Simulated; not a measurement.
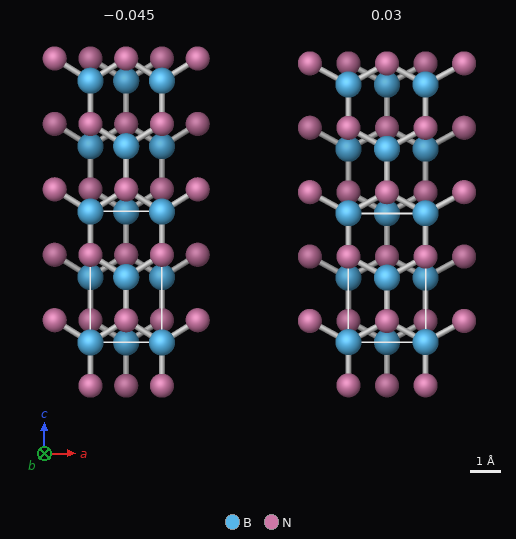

Crystalline BN (set up in Fmm2), under biaxial strain in the a–b plane (c and atoms relaxed), with energies (extrapolated to zero smearing) counted from the relaxed crystal, which is the row at zero. The picture shows the first and the last member. The picture is a ball-and-stick view of the cell of the calculation, repeated 1 × 1 × 2 with one cell outlined, seen along the b axis.

Computed with an electronic-structure code: DFT r2SCAN, scalar-relativistic, plane waves, PAW. (plane-wave cutoff 500 eV; k-point mesh 10 × 4 × 6; occupations gaussian; smearing width 0.02 eV; no spin polarisation; force threshold 0.008 eV/Å)

```json
{"strain": "−0.045", "energy (meV/atom)": "55.29", "a (Å)": "2.389", "b (Å)": "6.651", "c (Å)": "4.372", "band gap (eV)": "3.75"}
{"strain": "−0.03", "energy (meV/atom)": "23.93", "a (Å)": "2.427", "b (Å)": "6.756", "c (Å)": "4.357", "band gap (eV)": "3.94"}
{"strain": "−0.015", "energy (meV/atom)": "5.83", "a (Å)": "2.464", "b (Å)": "6.860", "c (Å)": "4.343", "band gap (eV)": "4.10"}
{"strain": "0.0", "energy (meV/atom)": "0.00", "a (Å)": "2.502", "b (Å)": "6.965", "c (Å)": "4.329", "band gap (eV)": "4.24"}
{"strain": "0.015", "energy (meV/atom)": "?", "a (Å)": "?", "b (Å)": "?", "c (Å)": "?", "band gap (eV)": "?"}
{"strain": "0.03", "energy (meV/atom)": "21.48", "a (Å)": "2.577", "b (Å)": "7.174", "c (Å)": "4.303", "band gap (eV)": "4.46"}
```

Q: Estimate the missing row from the others, and compare with the calculation.

A: A parabola through three neighbouring rows (−0.015, 0.0, 0.03) gives, with Lagrange weights, (−0.3333)(5.83) + (1.0000)(0.00) + (0.3333)(21.48) = 5.22 meV/atom. The calculation gives 5.51 meV/atom (a = 2.539 Å, b = 7.069 Å, c = 4.316 Å). The estimate is 0.29 meV/atom too low. For the gap a parabola through the rows −0.015, 0.0, 0.03 gives 4.36 eV, and the calculation 4.36 eV (semilocal gaps, lower than measured ones as a rule). From the first member to the last: B–N 1.408 → 1.470 Å.

The whole series:

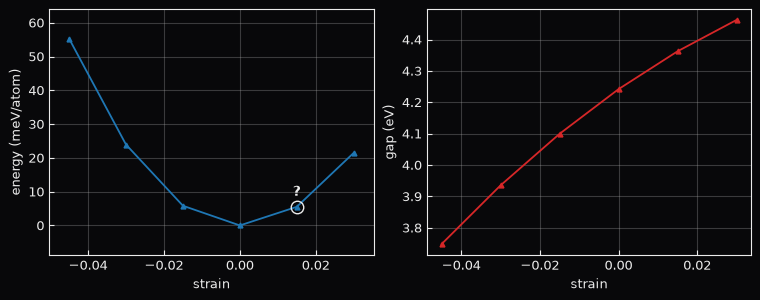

Wall time of the runs with 8 atoms in the input, where recorded: r2SCAN single point, 17 s on one thread of Intel Xeon Platinum 8375C (Ice Lake); r2SCAN cell relaxation (5 runs), 86 to 99 s each on one thread (processor not recorded). Launch command of the longest: `dft run input.yaml --threads 1 --pin off --max-ram 1331MiB --backend cpu --events-out ev --progress --plain --runs-dir out`. The times give a sense of scale, and aren't a controlled comparison. Some hosts were shared with other jobs. The program was a development build.
